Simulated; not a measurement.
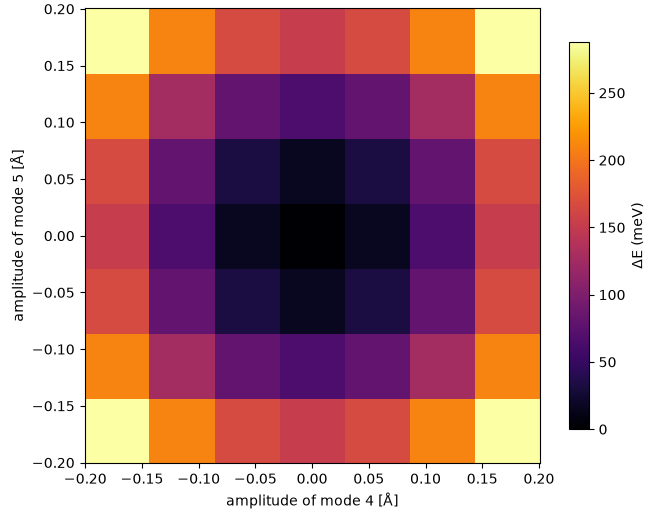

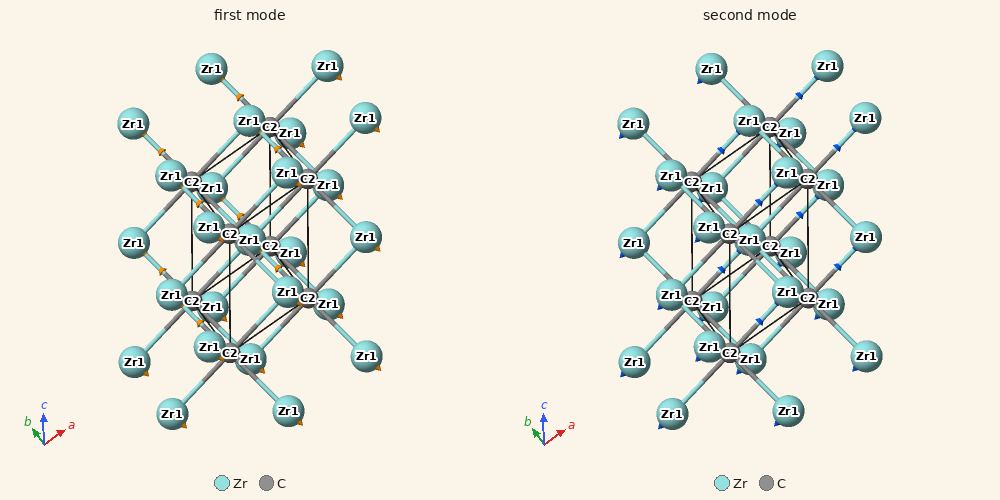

Energy landscape of ZrC (Fm-3m, No. 225; 2 atoms in the cell). 
- The energy is mapped over two normal modes frozen in (zone-centre modes of the 2-atom cell of this scan).
- Coordinates scanned: (1) amplitude of mode 4 (450 cm⁻¹), largest displacement; (2) amplitude of mode 5 (450 cm⁻¹), largest displacement.
- Nothing is relaxed (the cell and all other modes fixed).
- The grid has 7 × 7 points; 10 points were computed and 39 follow by symmetry.
- Points are written as (first, second).
- Energies are in meV per cell, from the lowest grid point.
- 4 points of the grid have a gap on the k-mesh.
- Theory: DFT LDA, scalar-relativistic, plane waves, PAW. Settings: cutoff 520 eV, k-mesh 16×16×16, gaussian smearing 0.15 eV, no spin polarisation.

The picture shows one coloured cell a grid point. The second picture is the structure at the lowest point

What does the map say about the system?

Answer. The lowest grid point is at (0.000 Å, 0.000 Å). No other kind of well shows on this grid. The highest grid point, (−0.172 Å, −0.172 Å), lies 288 meV above the lowest.

The values on the grid:

```
second ↓, first →  −0.172  −0.115  −0.057  0.000  0.057  0.115  0.172
            0.172     288     209     166    153    166    209    288
            0.115     209     126      80     65     80    126    209
            0.057     166      80      32     16     32     80    166
            0.000     153      65      16      0     16     65    153
           −0.057     166      80      32     16     32     80    166
           −0.115     209     126      80     65     80    126    209
           −0.172     288     209     166    153    166    209    288
```

The input of one point:

```yaml
crystal:
  lattice:
    - [0.0, 2.3207286109, 2.3207286109]
    - [2.3207286109, 0.0, 2.3207286109]
    - [2.3207286109, 2.3207286109, 0.0]
  atoms:
    - { symbol: Zr, position: [0.5, 0.5, 0.5] }
    - { symbol: C, position: [0.0, 0.0, 0.0] }
basis:
  ecutwfc: 520.0
kpoints:
  mp_grid: { grid: [16, 16, 16] }
hamiltonian:
  xc: lda
scf:
  occupations: { method: gaussian, width: 0.15 }
output:
  forces: true
  stress: true
  eigenvalues: true
  write_density: true
  write_potential: true
  elf: true
  volumetric_format: npy
```

Time for the 10 points that were run: 5.8 min on 1 thread of Arm Neoverse N1, with other jobs on the host.
